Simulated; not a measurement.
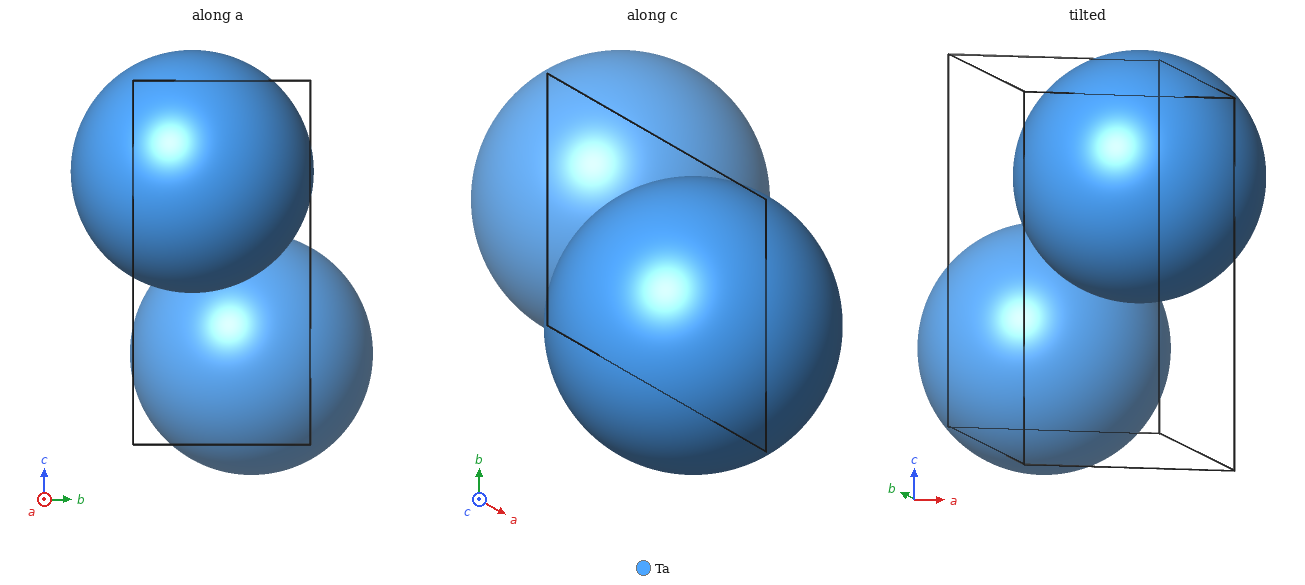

This space-filling model is shown along the a axis, along the c axis and slightly off an axis. Lines trace the edges of the conventional unit cell. Cell: a = 2.867 Å, b = 2.867 Å, c = 5.091 Å, α = 90.00°, β = 90.00°, γ = 120.00°.

In words:

- The element is tantalum.
- The atoms follow space group P6_3/mmc (No. 194); the Bravais lattice is primitive hexagonal.
- The structure type is hexagonal close-packed (Mg type).
- The cell holds two atoms.
- Each Ta has twelve Ta in an anticuboctahedral arrangement at about 2.9 to 3.0 Å.

Starting structure: a structure listed in the Materials Project. The structure drawn was relaxed with DFT PBEsol, scalar-relativistic, plane waves, PAW.

Timing: a run of the PBEsol cell relaxation behind this (2 atoms in its input) took 34 s of wall time on one thread of Arm Neoverse V1, with a peak memory of 0.37 GiB. The host was shared with other jobs. The program was a development build.
